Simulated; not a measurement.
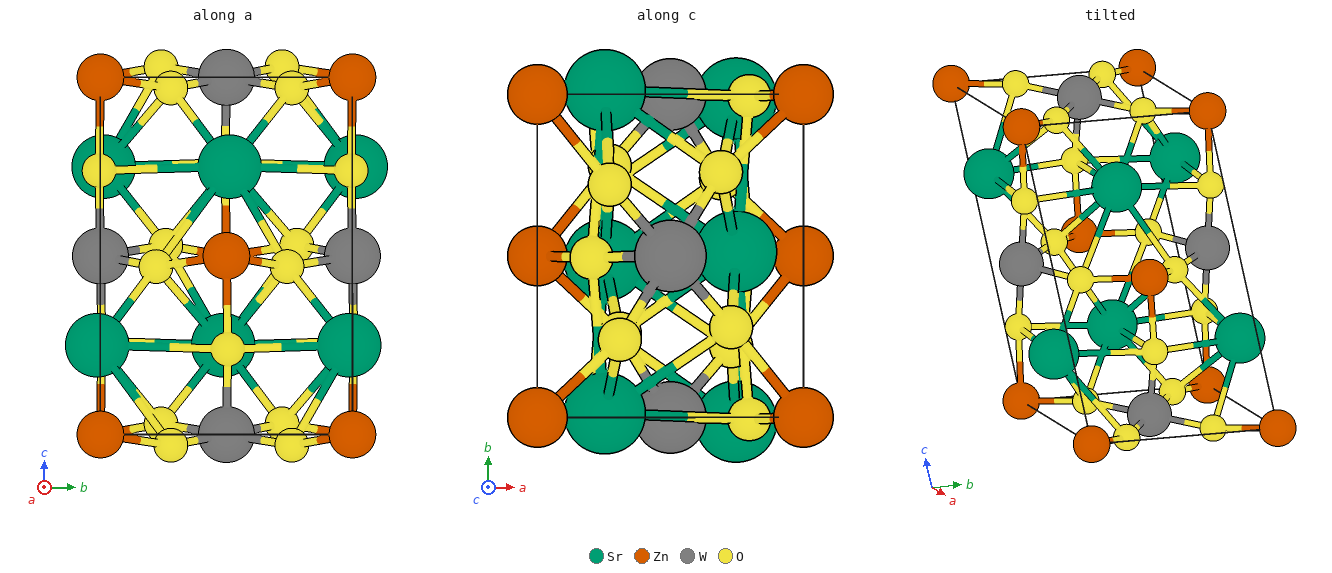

This ball-and-stick model is shown along the a axis, along the c axis and slightly off an axis. The edges of the conventional unit cell are marked.

Cell parameters: a = 5.737 Å, b = 5.675 Å, c = 9.872 Å, α = 90.00°, β = 125.43°, γ = 90.00°.

### What composition does the cell have?

Sr₂ZnWO₆. The cell holds 4 Sr, 2 Zn, 2 W, 12 O, counting shared atoms by their share.

### Space group?

P2_1/c (No. 14).

### In how many dimensions do the bonds extend?

The bonds build a three-dimensional framework.

The model was built from a structure listed in the Materials Project. Earlier steps of the study may have refined or changed the cell and positions. It went into a calculation with the program.

At this level of theory the cell isn't at rest (stretched, at -8 GPa and force components up to 0.7 eV/Å), so its distances can differ from those at equilibrium, the more so the softer the solid.

Timing: the run behind this (20 atoms in its input) took 2.1 min of wall time on one thread of Arm Neoverse V2. Launch command: `dft run input.yaml --threads 1 --pin off --max-ram 2560MiB --backend cpu --events-out ev --progress --plain --runs-dir out`. The host was shared, and the program was a development build.
